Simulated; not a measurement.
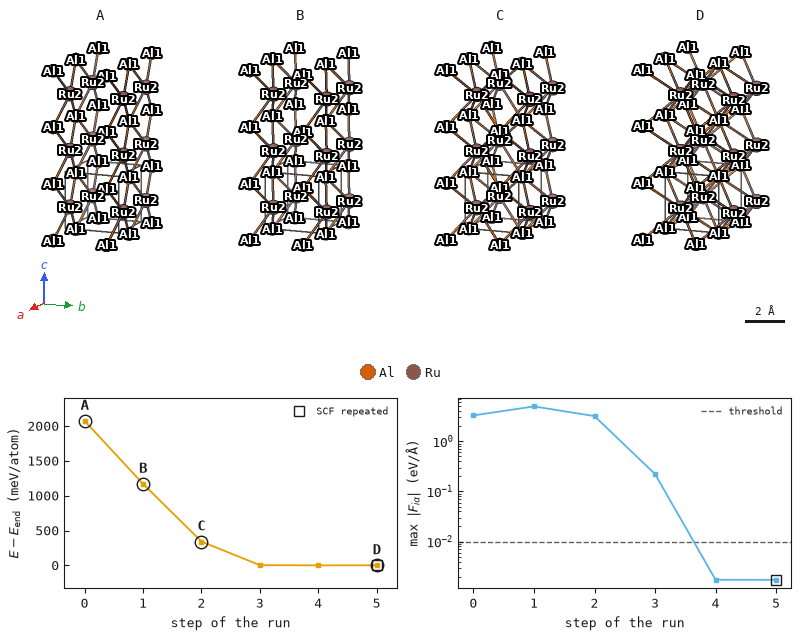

Frames of a relaxation of a crystal of AlRu (set up in Pm), marked on the history of the run. The picture is a ball-and-stick view of the cell of the calculation, repeated 2 × 2 × 3 with one cell outlined, seen slightly off an axis.

All numbers below come from an electronic-structure code, DFT PBEsol, scalar-relativistic, plane waves, PAW. Settings: plane-wave cutoff 420 eV; k-point mesh 12 × 12 × 12; occupations gaussian; smearing width 0.15 eV; no spin polarisation; atoms relaxed in a fixed cell; force threshold 0.01 eV/Å; at most 80 steps.

What happens along the run?

The largest moves, 0.60 Å, are those of Al1 and Ru2. Al1 goes along −b. Largest moves by element: Al 0.60 Å, Ru 0.60 Å. The cell doesn't change. Near-neighbour distances that change, for instance: Al1–Ru2 3.434 → 2.578 Å, Al1–Ru2 (another image) 3.393 → 2.578 Å, Al1–Ru2 (another image) 2.092 → 2.577 Å, Al1–Ru2 (another image) 2.157 → 2.578 Å. New near contacts form, among them: Al1–Ru2 (3.39 → 2.58 Å), Al1–Ru2 (3.43 → 2.58 Å). Bond angles that change, for instance: Ru2–Al1–Ru2 164.3° → 109.5°, Al1–Ru2–Al1 164.3° → 109.5°, Ru2–Al1–Ru2 90.7° → 70.5°. The space group (tolerance 0.01 Å) goes from Pm (No. 6) to Pm-3m (No. 221). Over 4 accepted moves (5 points after the start) the energy falls by 2074 meV per atom. The largest force component goes from 3.3 to 0.0017 eV/Å. 1 step only repeated the SCF at the same geometry. The run took 71 s on 2 threads of Arm Neoverse V2, with other jobs on the host, peak memory 0.66 GiB. From step 0 to 1: Al and Ru atoms move most (0.20 Å), energy −904 meV per atom. From step 1 to 2: Al and Ru atoms move most (0.20 Å), energy −828 meV per atom. From step 2 to 5: Al and Ru atoms move most (0.21 Å), energy −342 meV per atom.

```tsv
step	E − E(0), meV/atom	largest force component, eV/Å	note
0	0.00	3.2957	
1	-903.94	4.9872	
2	-1731.75	3.1962	
3	-2070.99	0.2224	
4	-2073.65	0.0017	
5	-2073.65	0.0017	same geometry, SCF repeated
```
